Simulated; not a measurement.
# KMnAs: magnetic order and moments

Aim, for KMnAs: test the held total moment.

Program: an electronic-structure code. Level of theory: DFT PBEsol, scalar-relativistic, plane waves, PAW. These are calculated values, not measurements.

### Step 1. The system as given

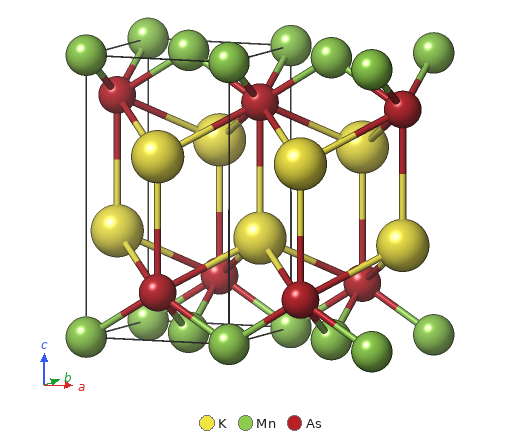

The starting structure, seen slightly off an axis (potassium yellow, manganese green, arsenic red). 2×1×1 cells are drawn. Atoms on the faces are drawn again on the opposite ones.

Coordinates:

```xyz
6
Lattice="4.3719 0.0000 0.0000 0.0000 4.3719 0.0000 0.0000 0.0000 7.9746" Properties=species:S:1:pos:R:3 pbc="T T T"
K     2.1859    0.0000    5.2063
K     0.0000    2.1859    2.7683
Mn    2.1859    2.1859    0.0000
Mn    0.0000    0.0000    0.0000
As    2.1859    0.0000    1.3615
As    0.0000    2.1859    6.6131
```

The structure comes from the Materials Project (structure only); it is used as listed.

### Step 2. The base input

Input file input.yaml:

```yaml
crystal:
  lattice:
    - [4.371867, 0.0, 0.0]
    - [0.0, 4.371867, 0.0]
    - [0.0, 0.0, 7.974631]
  atoms:
    - { symbol: K, position: [0.5, 0.0, 0.652858] }
    - { symbol: K, position: [0.0, 0.5, 0.347142] }
    - { symbol: Mn, position: [0.5, 0.5, 0.0], spin: 4.02 }
    - { symbol: Mn, position: [0.0, 0.0, 0.0], spin: 4.02 }
    - { symbol: As, position: [0.5, 0.0, 0.170735] }
    - { symbol: As, position: [0.0, 0.5, 0.829265] }
basis:
  ecutwfc: 420
kpoints:
  mp_grid: { grid: [8, 8, 6] }
hamiltonian:
  xc: pbesol
scf:
  occupations: { method: gaussian, width: 0.1 }
output:
  forces: true
  stress: true
  eigenvalues: true
  populations: true
  write_density: true
  write_potential: true
  elf: true
  volumetric_format: npy
magnetization:
  spin_polarized: true
```

It was run beforehand and gave: -3399.4321 eV/atom at zero smearing, pressure -2.46 GPa, largest force 0.353 eV/Å, no gap on the mesh, site moments Mn +3.63 (×2) μB, in 14 SCF cycles and 82 s.

### Step 3. Held total moment set to 0 μB

Input file input.yaml:

```yaml
crystal:
  lattice:
    - [4.371867, 0.0, 0.0]
    - [0.0, 4.371867, 0.0]
    - [0.0, 0.0, 7.974631]
  atoms:
    - { symbol: K, position: [0.5, 0.0, 0.652858] }
    - { symbol: K, position: [0.0, 0.5, 0.347142] }
    - { symbol: Mn, position: [0.5, 0.5, 0.0] }
    - { symbol: Mn, position: [0.0, 0.0, 0.0] }
    - { symbol: As, position: [0.5, 0.0, 0.170735] }
    - { symbol: As, position: [0.0, 0.5, 0.829265] }
basis:
  ecutwfc: 420
kpoints:
  mp_grid: { grid: [8, 8, 6] }
hamiltonian:
  xc: pbesol
scf:
  occupations: { method: gaussian, width: 0.1 }
  lower_state_search: "off"
output:
  forces: true
  stress: true
  eigenvalues: true
magnetization:
  spin_polarized: true
  initial_magnetization: 0.0
  spin_locking: { lock_magnetization: hard }
```

The run is started by

```
$ dft run input.yaml --threads 1 --pin off --max-ram 2560MiB --backend cpu --events-out ev --progress --plain --runs-dir out
```

Standard output, cut to the lines that bear on the results:

```text
Warning: output.stress: scf.convergence.dr2_threshold = 1e-7 eV (the SCF's general default) is looser than the 6e-10 eV advised for a printed stress (1e-10 eV for each atom of the cell: 6). What an SCF threshold leaves in a stress goes as its square root, and in the free energy as the [...]
Warning: RAYON_NUM_THREADS=1 ignored (pool sized by the plan → 1); use --threads N
[...]
Pseudopotentials: kind: paw
Pseudopotential: K, paw, valence charge 9, recommended cutoff 420 eV (normal), K.paw
Pseudopotential: Mn, paw, valence charge 15, recommended cutoff 420 eV (normal), Mn.paw
Pseudopotential: As, paw, valence charge 15, recommended cutoff 420 eV (normal), As.paw
Functional definition: PBEsol
[...]
Crystal: 6 atoms, lattice volume = 152.421 Å³
Basis set: ecut = 420 eV, 3043 PW (Γ), exchange–correlation on 60×60×108 points (8 copies of the dense FFT grid, shifted against one another)
Bands: 47, of which v1, the nominal top of the filled ones, is band 39 counted from 1 (38 counted from 0)
Symmetry: 16 space group operations
Space group: P4/nmm (ITA 129), of the structure as read, at distance tolerance 5.3e-5 Å
k-points: 60 of 384
[...]
SCF iter   1: F=—  HF=-20399.020423 eV  |F-HF|=—  |Δ(HF+E_count)|=         —  Δρ=7.19e-2 (↑7.19e-2 ↓7.19e-2)  dr2=4.58e1  dr2_m=0.00e0  M=0.000 μB ∫|m|=0.000 μB  β_m=0.30  ethr=3.10e-3  ⟨swp⟩=7.1  Hψ=10030  notcnv=0
[...]
spin=Collinear: Kerker preconditioning applied to the charge; magnetization (m = ρ↑ − ρ↓) channel mixes plain (no charge-response kernel on spin).
[...]
SCF iter  15: F=-20394.884795 eV  HF=-20394.884795 eV  |F-HF|=1.83e-9  |Δ(HF+E_count)|=   2.66e-8  Δρ=1.35e-6 (↑1.35e-6 ↓1.35e-6)  dr2=1.11e-8  dr2_m=0.00e0  M=0.000 μB ∫|m|=0.000 μB  ethr=1.28e-10  ⟨swp⟩=10.9  Hψ=10463  notcnv=0
[...]
SCF converged after 15 iterations
Stability checked in part: among states of this total moment the steps that led to this state did not find it unstable. No probe was made; neither looks for a lower state of another moment (fixed_total_moment; see scf.lower_state_search)
Magnetization: 0.0000 μB (39.0000 up, 39.0000 down)
Absolute magnetization: 0.0000 μB (∫|ρ↑−ρ↓|)
Spin contamination: 0.0000 ħ² per cell (⟨S²⟩ above its minimum at these occupations)
Per-site moments (μB) at R_I (Å): [(0.0, 1.4010216554053787), (0.0, 1.4010216554053787), (0.0, 1.0623072320980096), (0.0, 1.0623072320980096), (0.0, 1.0623072320980096), (0.0, 1.0623072320980096)]
Free energy (F): -20394.884795 eV
[...]
E sigma→0 (E₀):  -20394.850194 eV
Entropy (-TS):   -0.069201 eV (-11.533 meV/atom)
Fermi energy:    7.783573 (↑ 7.783573, ↓ 7.783573) eV
[...]
--- Forces (eV/Å), atoms counted from 1 ---
  atom   1  K      0.00000000     0.00000000     0.34173471
  atom   2  K      0.00000000     0.00000000    -0.34173471
  atom   3  Mn     0.00000000     0.00000000    -0.00000000
  atom   4  Mn     0.00000000     0.00000000     0.00000000
  atom   5  As     0.00000000     0.00000000    -1.77967969
  atom   6  As     0.00000000     0.00000000     1.77967969
[...]
--- Stress (GPa, compression-positive) ---
      -12.342195       0.000000       0.000000
        0.000000     -12.342195       0.000000
        0.000000       0.000000      -7.739954
  P = ⅓ Tr σ = -10.8081 GPa (-108.081 kbar)
--- Band table (eV; the first three rows and the last of 120) ---
[...]
```

Run time: 31 s. Hardware: 1 thread of Arm Neoverse V2, shared host; peak memory 0.74 GiB.

This run gives -3399.1417 eV/atom at zero smearing, pressure -10.81 GPa, largest force 1.780 eV/Å and no gap on the mesh. The log warns that no starting moments were given.

### Step 4. Held total moment: 1.25 μB

input.yaml: that of step 3 with these lines changed.

```diff
@@ -27,3 +27,3 @@
   spin_polarized: true
-  initial_magnetization: 0.0
+  initial_magnetization: 1.25
   spin_locking: { lock_magnetization: hard }
```

The run is started by

```
$ dft run input.yaml --threads 1 --pin off --max-ram 2560MiB --backend cpu --events-out ev --progress --plain --runs-dir out
```

Standard output:

```text
Warning: output.stress: scf.convergence.dr2_threshold = 1e-7 eV (the SCF's general default) is looser than the 6e-10 eV advised for a printed stress (1e-10 eV for each atom of the cell: 6). What an SCF threshold leaves in a stress goes as its square root, and in the free energy as the threshold itself, and one threshold admits the most on a small cell: of the crystals measured, under no hybrid functional and no lock of the moments, on runs that ended without the residual-converged pass, on stresses that held no estimate of that error, the worst erred by over 100 MPa in a component at 1e-7 eV an atom and by under 5 at 1e-10. Set scf.convergence.dr2_threshold to 6e-10 eV or tighter. The threshold is an SCF's pass mark: one that does not reach it within its budget of iterations ends unconverged, or closes short of it on a stop that the run arms, and scf.convergence.dr2_threshold's page says what that costs each kind of run
Warning: RAYON_NUM_THREADS=1 ignored (pool sized by the plan → 1); use --threads N
Engine: dft, aarch64-unknown-linux-gnu
Pseudopotentials: kind: paw
Pseudopotential: K, paw, valence charge 9, recommended cutoff 420 eV (normal), K.paw
Pseudopotential: Mn, paw, valence charge 15, recommended cutoff 420 eV (normal), Mn.paw
Pseudopotential: As, paw, valence charge 15, recommended cutoff 420 eV (normal), As.paw
Functional definition: PBEsol
  exchange = pbesol_x
  correlation = pbesol_c
Crystal: 6 atoms, lattice volume = 152.421 Å³
Basis set: ecut = 420 eV, 3043 PW (Γ), exchange–correlation on 60×60×108 points (8 copies of the dense FFT grid, shifted against one another)
Bands: 48, of which v1, the nominal top of the filled ones, is band 39 counted from 1 (38 counted from 0)
Symmetry: 16 space group operations
Space group: P4/nmm (ITA 129), of the structure as read, at distance tolerance 5.3e-5 Å
Magnetic group: BNS 129.411 (UNI 1071), of the structure as read, at distance tolerance 5.3e-5 Å
k-points: 60 of 384
Non-local potential: K, projectors of the file, l = 0: 3, l = 1: 2, l = 2: 2
Non-local potential: Mn, projectors of the file, l = 0: 3, l = 1: 2, l = 2: 3, l = 3: 1
Non-local potential: As, projectors of the file, l = 0: 2, l = 1: 2, l = 2: 3, l = 3: 1
PAW form: soft (Blöchl's): semilocal exchange-correlation on the pseudo side does not see the compensation charge
PAW frozen core: K, regenerated for the run's functional, and the local potential with it (the file was generated under x = pbe(κ = 0.804, μ = 0.2195149727645171), c = pbe(β = 0.06672455060314922))
PAW frozen core: Mn, regenerated for the run's functional, and the local potential with it (the file was generated under x = pbe(κ = 0.804, μ = 0.2195149727645171), c = pbe(β = 0.06672455060314922))
PAW frozen core: As, regenerated for the run's functional, and the local potential with it (the file was generated under x = pbe(κ = 0.804, μ = 0.2195149727645171), c = pbe(β = 0.06672455060314922))
PAW one-centre angular grid: K, 110 points (default); XC on 64 Gauss nodes
PAW one-centre angular grid: Mn, 590 points (default); XC on 64 Gauss nodes
PAW one-centre angular grid: As, 590 points (default); XC on 64 Gauss nodes
Initial density: superposition of atomic densities (chi_scale 0.1, normalization cell, long waves kept (reshape's long-wave potential 0.21 eV rms))
Starting moments: Σ|m| = 1.25 μB on 6 of 6 sites
Initial wavefunctions: pseudopotential atomic-orbital guess
Functional: x = pbesol(κ = 0.804, μ = 0.12345679012345678), c = pbesol(β = 0.046)
SCF iter   1: F=—  HF=-20399.479082 eV  |F-HF|=—  |Δ(HF+E_count)|=         —  Δρ=9.18e-2 (↑9.18e-2 ↓6.24e-2)  dr2=5.20e1  dr2_m=4.48e-1  M=1.250 μB ∫|m|=1.257 μB  β_m=0.30  ethr=3.10e-3  ⟨swp⟩=7.1  Hψ=20424  notcnv=0
preconditioner: auto → Kerker (q_TF=auto, 2.440 Å⁻¹)  [metal: Δε(μ)=0.010 eV  Ē_g=8.686 eV  σ=0.100 eV  W_gap=0.05  n_scr=38 (ndim 8)  ℏωp=18.5 eV  f_vac=0.035  D(μ)=10.28/eV (n_scr^D=116)]
spin=Collinear: Kerker preconditioning applied to the charge; magnetization (m = ρ↑ − ρ↓) channel mixes plain (no charge-response kernel on spin).
SCF iter   2: F=—  HF=-20397.405445 eV  |F-HF|=—  |Δ(HF+E_count)|=    2.07e0  Δρ=6.97e-2 (↑5.00e-2 ↓6.97e-2)  dr2=2.17e1  dr2_m=2.53e-1  M=1.250 μB ∫|m|=1.307 μB  β_m=0.25  ethr=3.10e-3  ⟨swp⟩=3.1  Hψ=13564  notcnv=0  defer=263
SCF iter   3: F=—  HF=-20395.608349 eV  |F-HF|=—  |Δ(HF+E_count)|=    1.80e0  Δρ=2.11e-2 (↑1.97e-2 ↓2.11e-2)  dr2=1.66e0  dr2_m=2.52e-1  M=1.250 μB ∫|m|=1.351 μB  β_m=0.29  ethr=3.10e-3  ⟨swp⟩=3.0  Hψ=12355  notcnv=0  defer=261
SCF iter   4: F=—  HF=-20395.276314 eV  |F-HF|=—  |Δ(HF+E_count)|=   3.32e-1  Δρ=1.75e-2 (↑1.75e-2 ↓9.53e-3)  dr2=1.25e0  dr2_m=1.13e-1  M=1.250 μB ∫|m|=1.544 μB  β_m=0.47  ethr=2.13e-3  ⟨swp⟩=2.1  Hψ=7510  notcnv=0  defer=267
SCF iter   5: F=—  HF=-20395.047044 eV  |F-HF|=—  |Δ(HF+E_count)|=   2.29e-1  Δρ=6.15e-3 (↑6.15e-3 ↓2.10e-3)  dr2=7.35e-2  dr2_m=1.35e-2  M=1.250 μB ∫|m|=1.900 μB  β_m=0.53  ethr=1.60e-3  ⟨swp⟩=2.6  Hψ=8000  notcnv=0  defer=270
SCF iter   6: F=—  HF=-20395.050668 eV  |F-HF|=—  |Δ(HF+E_count)|=   3.62e-3  Δρ=4.98e-3 (↑1.92e-3 ↓4.98e-3)  dr2=7.32e-2  dr2_m=7.14e-3  M=1.250 μB ∫|m|=2.018 μB  β_m=0.73  ethr=9.43e-5  ⟨swp⟩=2.1  Hψ=8364  notcnv=0  defer=272
SCF iter   7: F=—  HF=-20395.058627 eV  |F-HF|=—  |Δ(HF+E_count)|=   7.96e-3  Δρ=2.70e-3 (↑2.70e-3 ↓2.17e-3)  dr2=1.12e-2  dr2_m=5.46e-3  M=1.250 μB ∫|m|=2.107 μB  β_m=0.86  ethr=9.39e-5  ⟨swp⟩=2.0  Hψ=7101  notcnv=0  defer=280
SCF iter   8: F=—  HF=-20395.071916 eV  |F-HF|=—  |Δ(HF+E_count)|=   1.33e-2  Δρ=2.55e-3 (↑1.29e-3 ↓2.55e-3)  dr2=4.67e-3  dr2_m=2.98e-3  M=1.250 μB ∫|m|=2.195 μB  β_m=0.61  ethr=1.44e-5  ⟨swp⟩=2.0  Hψ=9901  notcnv=0  defer=280
SCF iter   9: F=—  HF=-20395.075228 eV  |F-HF|=—  |Δ(HF+E_count)|=   3.31e-3  Δρ=1.39e-3 (↑1.39e-3 ↓7.16e-4)  dr2=2.00e-3  dr2_m=9.78e-4  M=1.250 μB ∫|m|=2.332 μB  β_m=0.79  ethr=5.99e-6  ⟨swp⟩=2.0  Hψ=10922  notcnv=0  defer=280
SCF iter  10: F=—  HF=-20395.075818 eV  |F-HF|=—  |Δ(HF+E_count)|=   5.90e-4  Δρ=6.28e-4 (↑6.28e-4 ↓5.53e-4)  dr2=5.88e-4  dr2_m=3.39e-4  M=1.250 μB ∫|m|=2.301 μB  β_m=0.89  ethr=2.56e-6  ⟨swp⟩=2.2  Hψ=7529  notcnv=0  defer=278
SCF iter  11: F=—  HF=-20395.076741 eV  |F-HF|=—  |Δ(HF+E_count)|=   9.23e-4  Δρ=4.81e-4 (↑4.81e-4 ↓2.19e-4)  dr2=1.54e-4  dr2_m=7.25e-5  M=1.250 μB ∫|m|=2.320 μB  β_m=0.93  ethr=7.54e-7  ⟨swp⟩=2.0  Hψ=10273  notcnv=0  defer=278
SCF iter  12: F=—  HF=-20395.076929 eV  |F-HF|=—  |Δ(HF+E_count)|=   1.88e-4  Δρ=1.74e-4 (↑1.71e-4 ↓1.74e-4)  dr2=7.25e-5  dr2_m=1.04e-5  M=1.250 μB ∫|m|=2.331 μB  β_m=0.85  ethr=1.98e-7  ⟨swp⟩=2.0  Hψ=10247  notcnv=0  defer=278
SCF iter  13: F=—  HF=-20395.076920 eV  |F-HF|=—  |Δ(HF+E_count)|=   9.32e-6  Δρ=1.02e-4 (↑6.19e-5 ↓1.02e-4)  dr2=2.54e-5  dr2_m=1.13e-6  M=1.250 μB ∫|m|=2.330 μB  β_m=0.84  ethr=9.30e-8  ⟨swp⟩=2.0  Hψ=9616  notcnv=0  defer=279
SCF iter  14: F=—  HF=-20395.076922 eV  |F-HF|=—  |Δ(HF+E_count)|=   1.80e-6  Δρ=7.87e-5 (↑7.66e-5 ↓7.87e-5)  dr2=5.26e-5  dr2_m=2.45e-8  M=1.250 μB ∫|m|=2.328 μB  β_m=0.66  ethr=3.26e-8  ⟨swp⟩=2.0  Hψ=8203  notcnv=0  defer=279
SCF iter  15: F=—  HF=-20395.076918 eV  |F-HF|=—  |Δ(HF+E_count)|=   3.46e-6  Δρ=2.41e-5 (↑1.96e-5 ↓2.41e-5)  dr2=8.63e-6  dr2_m=4.02e-8  M=1.250 μB ∫|m|=2.328 μB  β_m=0.83  ethr=3.26e-8  ⟨swp⟩=2.0  Hψ=6179  notcnv=0  defer=279
SCF iter  16: F=—  HF=-20395.076918 eV  |F-HF|=—  |Δ(HF+E_count)|=   5.14e-7  Δρ=1.31e-5 (↑9.95e-6 ↓1.31e-5)  dr2=1.56e-6  dr2_m=3.02e-8  M=1.250 μB ∫|m|=2.328 μB  β_m=0.80  ethr=1.11e-8  ⟨swp⟩=1.2  Hψ=5510  notcnv=0  defer=279
SCF iter  17: F=—  HF=-20395.076918 eV  |F-HF|=—  |Δ(HF+E_count)|=   7.36e-8  Δρ=4.12e-6 (↑2.52e-6 ↓4.12e-6)  dr2=1.15e-7  dr2_m=4.02e-9  M=1.250 μB ∫|m|=2.328 μB  β_m=0.90  ethr=2.00e-9  ⟨swp⟩=3.0  Hψ=9514  notcnv=0  defer=279
SCF iter  18: F=—  HF=-20395.076918 eV  |F-HF|=—  |Δ(HF+E_count)|=   1.40e-8  Δρ=5.06e-6 (↑5.06e-6 ↓2.64e-6)  dr2=1.33e-7  dr2_m=2.33e-9  M=1.250 μB ∫|m|=2.328 μB  β_m=0.90  ethr=1.28e-10  ⟨swp⟩=11.0  Hψ=21893  notcnv=0
iter 19 met the thresholds in force, and the SCF goes on: an eigenvalue changes by 0.69 meV, over its tolerance of 0.50 meV (output.eigenvalues, Limitations)
SCF iter  19: F=-20395.076918 eV  HF=-20395.076918 eV  |F-HF|=2.11e-8  |Δ(HF+E_count)|=   6.48e-9  Δρ=1.96e-6 (↑1.96e-6 ↓1.42e-6)  dr2=2.25e-8  dr2_m=1.73e-10  M=1.250 μB ∫|m|=2.328 μB  β_m=0.92  ethr=1.28e-10  ⟨swp⟩=2.0  Hψ=16414  notcnv=0
SCF iter  20: F=-20395.076918 eV  HF=-20395.076918 eV  |F-HF|=5.71e-10  |Δ(HF+E_count)|=   1.41e-9  Δρ=3.40e-7 (↑3.32e-7 ↓3.40e-7)  dr2=7.31e-10  dr2_m=4.56e-13  M=1.250 μB ∫|m|=2.328 μB  ethr=2.88e-11  ⟨swp⟩=1.5  Hψ=12684  notcnv=0
SCF 1 converged in 20 iterations: F = -20395.076918 eV  dr2 = 7.31e-10
SCF converged after 20 iterations
Stability checked in part: among states of this total moment the steps that led to this state did not find it unstable. No probe was made; neither looks for a lower state of another moment (fixed_total_moment; see scf.lower_state_search)
an eigenvalue changed by more than its tolerance at an iteration that met the thresholds in force, so the SCF went on 1 time: the last check found none over its tolerance
Magnetization: 1.2500 μB (39.6250 up, 38.3750 down)
Absolute magnetization: 2.3639 μB (∫|ρ↑−ρ↓|, with the PAW one-centre terms)
Spin contamination: 0.4631 ħ² per cell (⟨S²⟩ above its minimum at these occupations)
Per-site moments (μB) at R_I (Å): [(-0.021278983684650643, 1.4010216554053787), (-0.0212789836846507, 1.4010216554053787), (0.8338851071564278, 1.0623072320980096), (0.8338851071564276, 1.0623072320980096), (-0.08614120765514723, 1.0623072320980096), (-0.08614120765514696, 1.0623072320980096)]
Free energy (F): -20395.076918 eV
Harris-Foulkes:  -20395.076918 eV  (|F-HF|=5.71e-10)
Internal energy: -20395.037674 eV  (E = F + TS)
E sigma→0 (E₀):  -20395.057296 eV
Entropy (-TS):   -0.039244 eV (-6.541 meV/atom)
Fermi energy:    7.832616 (↑ 7.604819, ↓ 8.060413) eV
--- Per-component energies (eV) ---
  E_band       = -1359.765030
  E_kinetic    = 1319.967280
  E_local      = -12912.059863  (includes V_loc(G=0)·N_el)
  E_nonlocal   = -817.638377
  E_hartree    = 6010.827421
  E_xc         = -645.014749
  E_vxc        = -769.492080  (∫ρ·V_xc dr)
  E_paw        = -7655.435790  (= ΣΔE_a)
  E_vpaw       = -202.194417  (= ΣTr[D̂ρ^β])
  E_aug_tail   = -0.000011  (compensation charges beyond the density's cutoff)
  E_ewald      = -5698.171513
  E_core_change = 2.487928  (= ΣΔE_core)
  E_smearing   = -0.039244  (= −TS)
  E_closure    = 0.000000  (closes the sum)
  Σ components = -20395.076918   (vs F -20395.076918, Δ=0.00e0)
--- Forces (eV/Å), atoms counted from 1 ---
  atom   1  K      0.00000000     0.00000000     0.31890728
  atom   2  K      0.00000000     0.00000000    -0.31890728
  atom   3  Mn     0.00000000     0.00000000     0.00000000
  atom   4  Mn     0.00000000     0.00000000     0.00000000
  atom   5  As     0.00000000     0.00000000    -1.65077675
  atom   6  As     0.00000000     0.00000000     1.65077675
  max |Σ_I F_I| component: 2.22e-16 eV/Å
--- Stress (GPa, compression-positive) ---
      -12.042964       0.000000       0.000000
        0.000000     -12.042964       0.000000
        0.000000       0.000000      -7.042315
  P = ⅓ Tr σ = -10.3761 GPa (-103.761 kbar)
--- Band table (eV; the first three rows and the last of 120) ---
  k-point 0 ↑: bands = ["-71.1522", "-71.1464", "-40.1931", "-40.1931", "-40.1565", "-40.1565", "-39.7621", "-39.7543", "-27.4204", "-27.4196", "-27.4168", "-27.4168", "-27.4166", "-27.4166", "-27.4126", "-27.4122", "-27.4087", "-27.4086", "-23.2308", "-23.2017", "-6.8757", "-6.8370", "-6.8370", "-6.7489", "-6.7412", "-6.7412", "-3.2653", "-2.4163", "3.9898", "4.6310", "5.1357", "5.1357", "5.6050", "5.6050", "6.1432", "7.4169", "7.4472", "7.6907", "7.7649", "7.7649", "8.2300", "8.4394", "8.6708", "9.7740", "9.7740", "10.3544", "11.0781", "11.1342"]
  k-point 1 ↑: bands = ["-71.1522", "-71.1464", "-40.1931", "-40.1931", "-40.1565", "-40.1565", "-39.7621", "-39.7543", "-27.4204", "-27.4196", "-27.4168", "-27.4168", "-27.4166", "-27.4166", "-27.4126", "-27.4122", "-27.4087", "-27.4086", "-23.2308", "-23.2017", "-6.8724", "-6.8370", "-6.8370", "-6.7538", "-6.7412", "-6.7412", "-3.2508", "-2.4280", "4.0107", "4.5733", "5.1382", "5.1382", "5.6019", "5.6019", "6.1433", "7.4168", "7.4569", "7.7022", "7.7625", "7.7625", "8.1207", "8.2300", "9.1910", "9.7728", "9.7728", "10.2874", "11.1123", "11.1144"]
  k-point 2 ↑: bands = ["-71.1522", "-71.1464", "-40.1931", "-40.1931", "-40.1565", "-40.1565", "-39.7621", "-39.7543", "-27.4204", "-27.4196", "-27.4168", "-27.4168", "-27.4166", "-27.4166", "-27.4126", "-27.4122", "-27.4087", "-27.4086", "-23.2307", "-23.2018", "-6.8649", "-6.8370", "-6.8370", "-6.7647", "-6.7412", "-6.7412", "-3.2203", "-2.4529", "4.0780", "4.4320", "5.1433", "5.1433", "5.5957", "5.5957", "6.1434", "7.4167", "7.4769", "7.7341", "7.7579", "7.7579", "7.8977", "8.2300", "9.7701", "9.7701", "9.9412", "10.1614", "11.0882", "11.1219"]
  k-point 59 ↓: bands = ["-70.2384", "-70.2384", "-39.2071", "-39.2071", "-39.1602", "-39.1602", "-39.0624", "-39.0624", "-27.4353", "-27.4353", "-27.4348", "-27.4348", "-27.4339", "-27.4339", "-27.4303", "-27.4303", "-27.4273", "-27.4273", "-23.2191", "-23.2191", "-6.9564", "-6.9564", "-6.8104", "-6.8104", "-6.7950", "-6.7950", "-2.4837", "-2.4837", "3.6116", "3.6116", "5.4749", "5.4749", "5.5865", "5.5865", "7.1848", "7.1848", "7.3434", "7.3434", "8.2094", "8.2094", "8.4205", "8.4205", "8.9444", "8.9444", "10.2862", "10.2862", "12.0313", "12.0313"]
```

It took 88 s on 1 thread of Arm Neoverse V2, shared host; peak memory 0.82 GiB.

Read-out: -3399.1762 eV/atom at zero smearing, pressure -10.38 GPa, largest force 1.651 eV/Å and no gap on the mesh. Site moments in spheres: Mn +0.83 (×2), As -0.09 (×2) μB; cell moment 1.25 μB.

(Part 1 of 2 ends here.)
